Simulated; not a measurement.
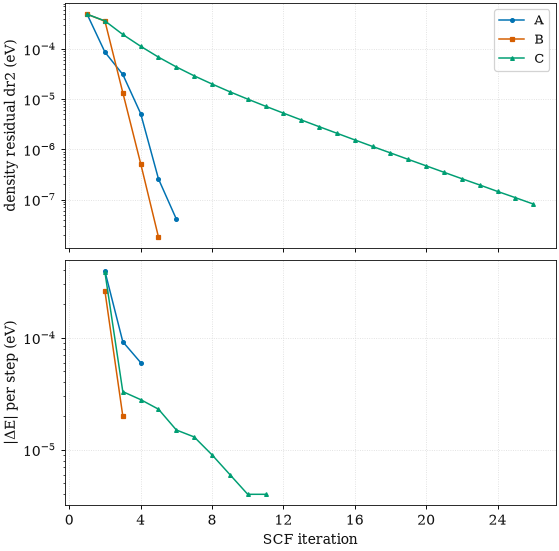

Several SCF runs on one cell, each with SCF settings of its own.
System: TaC (Fm-3m, 2 atoms in the cell).
Method: DFT, PBE, PAW, plane waves, scalar-relativistic; cutoff 420 eV, 12×12×12 k-mesh, Fermi–Dirac smearing of 0.1 eV.
All start from atomic densities corrected by a trained network.

A: Broyden, beta 0.3, history 4, no preconditioner
B: iteration limit 8
C: linear mixing, beta 0.2, Kerker

How did each run end?

Answer. Run B converged in 5 iterations. Run A converged in 6 iterations. Run C converged in 26 iterations.

The converged runs agree in energy within 1 meV per atom.

Timing: 3 timed runs behind this (inputs of 2 atoms) took 0.82 to 1.5 s of wall time each, on 2 threads of Arm Neoverse V2. The hosts were shared with other jobs. The program was a development build.
